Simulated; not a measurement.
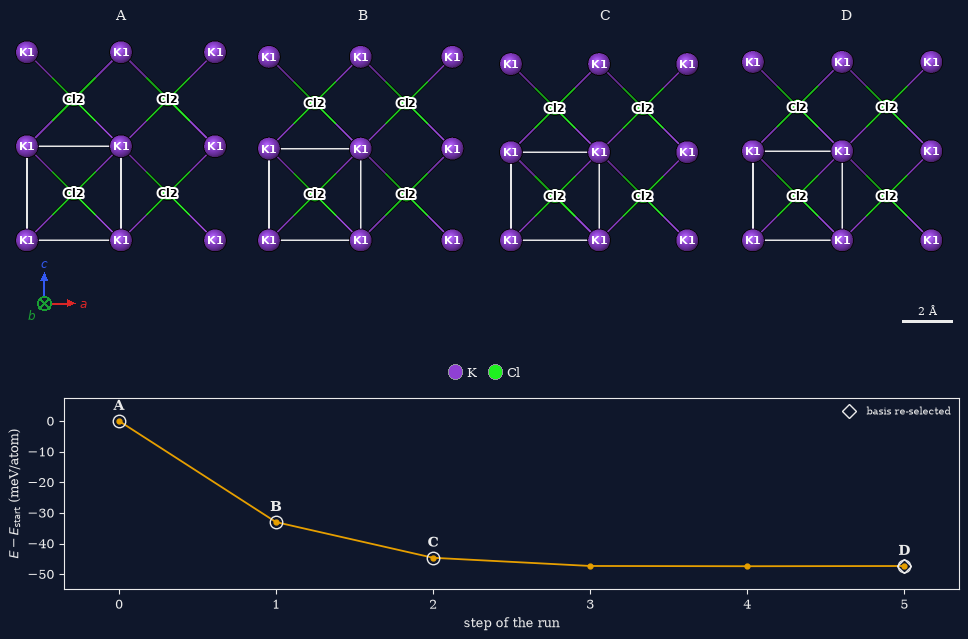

Frames of a relaxation of crystalline KCl (built on the measured structure type), marked on the history of the run. A ball-and-stick model of the cell of the calculation, repeated 2 × 1 × 2 with one cell outlined, seen along the b axis.

Level of theory: DFT, LDA, plane waves, PAW. Settings: plane-wave cutoff 420 eV; k-point mesh 6 × 6 × 6; occupations fermi dirac; smearing width 0.02 eV; no spin polarisation; cell and atoms relaxed; force threshold 0.005 eV/Å.

**Describe the path.**

The atoms keep their places relative to the cell (all moves are under 0.005 Å). The volume changes by −14.7 %, with a = b = c 3.835 → 3.637 Å (−5.2 %). Near-neighbour distances that change, for instance: K1–Cl2 3.321 → 3.149 Å. The space group stays Pm-3m (No. 221). The energy falls by 47.3 meV per atom in 4 accepted moves (5 points after the start). All forces vanish by symmetry, so only the cell relaxes. The pressure goes from −3.11 to −0.01 GPa. At 1 point the geometry stayed and the basis and grid were re-selected for the new cell (energy shift of 0.1 meV per atom at most each time). The run took roughly 4 core-seconds on a shared host. Energy changes below include the shifts from bases selected anew. From step 0 to 1: volume −7.2 %, energy −33.0 meV per atom. From step 1 to 2: volume −11.3 %, energy −11.6 meV per atom. From step 2 to 5: volume +3.6 %, energy −2.7 meV per atom.
